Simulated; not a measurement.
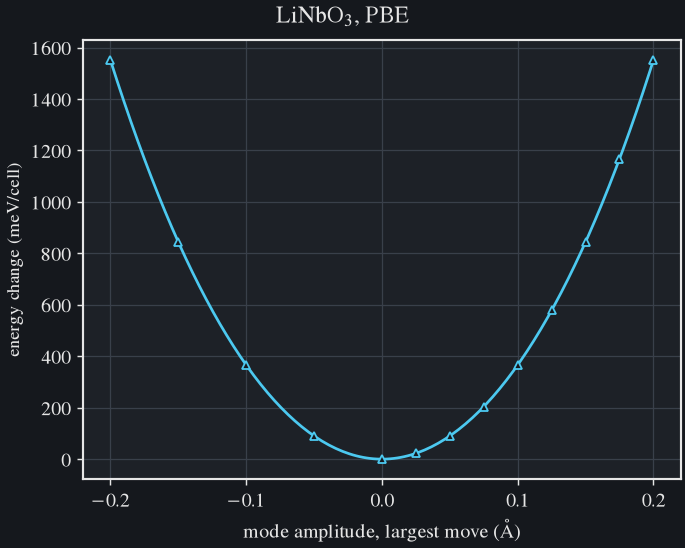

Plotted: energy change against mode amplitude for LiNbO₃, space group R-3c (No. 167).

Structure:
```
CELL_PARAMETERS angstrom
2.61156 1.50778 4.59827
-2.61156 1.50778 4.59827
0.00000 -3.01557 4.59827
ATOMIC_POSITIONS crystal
Li 0.25000 0.25000 0.25000
Li 0.75000 0.75000 0.75000
Nb 0.00000 0.00000 0.00000
Nb 0.50000 0.50000 0.50000
O 0.13038 0.36962 0.75000
O 0.75000 0.13038 0.36962
O 0.36962 0.75000 0.13038
O 0.86962 0.63038 0.25000
O 0.25000 0.86962 0.63038
O 0.63038 0.25000 0.86962
```

Displacement pattern for amplitude 1 (x, y, z for each atom, in the order of the cell):
| atom | x | y | z |
| --- | --- | --- | --- |
| Li1 | −0.01 | −0.01 | 0.00 |
| Li2 | −0.01 | −0.01 | 0.00 |
| Nb3 | −0.09 | 0.06 | 0.00 |
| Nb4 | 0.01 | −0.11 | 0.00 |
| O5 | 0.68 | −0.29 | −0.40 |
| O6 | −0.51 | −0.29 | 0.81 |
| O7 | 0.09 | 0.74 | −0.40 |
| O8 | 0.68 | −0.29 | −0.40 |
| O9 | −0.51 | −0.29 | 0.81 |
| O10 | 0.09 | 0.74 | −0.40 |

Computed with an electronic-structure code: a normal mode of the cell frozen into a crystal at growing amplitude, by plane-wave density functional theory with PAW datasets, free energies less that of the undisturbed cell, pressure positive in compression; scalar-relativistic. Level: PBE, no spin polarisation.

```
       setting                   value
   wave cutoff                  420 eV
        k mesh                   6×6×6
   occupations                Gaussian
smearing width                 0.05 eV
       k shift  (0, 0, 0) (mesh steps)
         start                 relaxed
```

The points at mode amplitude −0.15, −0.05, 0.1 and 0.2 follow from computed ones by symmetry.

From this curve and the settings, what does the calculation give for the force along the mode, pressure and gap on the k mesh at the same points?

The force along the mode falls from 16.7 eV/Å at mode amplitude −0.200 Å to −16.7 eV/Å at 0.200 Å, and changes sign near 0.000 Å. The pressure goes from 7.901 GPa at mode amplitude −0.200 Å to 7.901 GPa at 0.200 Å, not monotonically, with a low of −0.012 GPa at 0.000 Å. The gap on the k mesh stays open and runs from 2.606 eV at mode amplitude −0.200 Å to 2.606 eV at 0.200 Å, with its least value, 2.507 eV, at 0.000 Å.

| mode amplitude, largest move (Å) | force along the mode (eV/Å) | pressure (GPa) | gap on the k mesh (eV) |
| --- | --- | --- | --- |
| −0.200 | 16.7 | 7.901 | 2.606 |
| −0.150 | 11.7 | 4.408 | 2.567 |
| −0.100 | 7.5 | 1.942 | 2.535 |
| −0.050 | 3.6 | 0.475 | 2.514 |
| 0.000 | 0.0 | −0.012 | 2.507 |
| 0.025 | −1.8 | 0.110 | 2.509 |
| 0.050 | −3.6 | 0.475 | 2.514 |
| 0.075 | −5.5 | 1.085 | 2.523 |
| 0.100 | −7.5 | 1.942 | 2.535 |
| 0.125 | −9.5 | 3.049 | 2.550 |
| 0.150 | −11.7 | 4.408 | 2.567 |
| 0.175 | −14.1 | 6.023 | 2.586 |
| 0.200 | −16.7 | 7.901 | 2.606 |

Time and hardware: 9 of the runs behind this (PBE single point; inputs of 10 atoms) took 3.9 to 15 s of wall time each (median 13 s), on 2 threads of AMD EPYC 7R43 (Zen 3). Launch command: `dft run input.yaml --threads 2 --pin off --max-ram 5120MiB --backend cpu --events-out ev --progress --plain --runs-dir out`. The hosts were shared with other jobs. The program was a development build.
